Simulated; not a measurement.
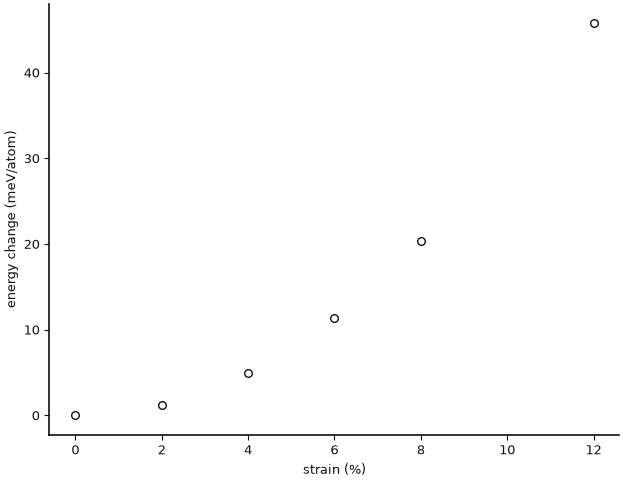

Plotted: energy change against strain.

Calculation: energy, stress and cell of a relaxed crystal along a series of strains, atoms and what the cell freedom names relaxed within the symmetry; stress is positive in compression; plane waves with PAW datasets, Γ-centred k mesh; energies extrapolated to zero smearing. Level: r2SCAN, no spin polarisation.

Question: For which of these solids was it computed?
A. Ag₂PdO₂, Immm (No. 71), 13.6 Å³/atom, strain kind biaxial ab
B. TaAl₃, I4/mmm (No. 139), 15.6 Å³/atom, strain kind biaxial ab
C. RhPb, P6/mmm (No. 191), 20.9 Å³/atom, strain kind shear ca

Answer: C, RhPb: energy change from 0.00 meV/atom to 45.78 meV/atom. The others give: Ag₂PdO₂, energy change from 0.00 meV/atom to 15.21 meV/atom; TaAl₃, energy change from 0.00 meV/atom to 78.42 meV/atom.

For Ag₂PdO₂, limits of the calculation: a crossing between the sampled k points may be missed.

Time and hardware: 18 timed runs behind this (inputs of 6 to 10 atoms) took 12 s to 4.4 min of wall time each (median 70 s), on one thread of AMD EPYC 9R45 (Zen 5) or Intel Xeon 6975P-C (Granite Rapids). The hosts were shared, so the times are rough. The program was a development build.
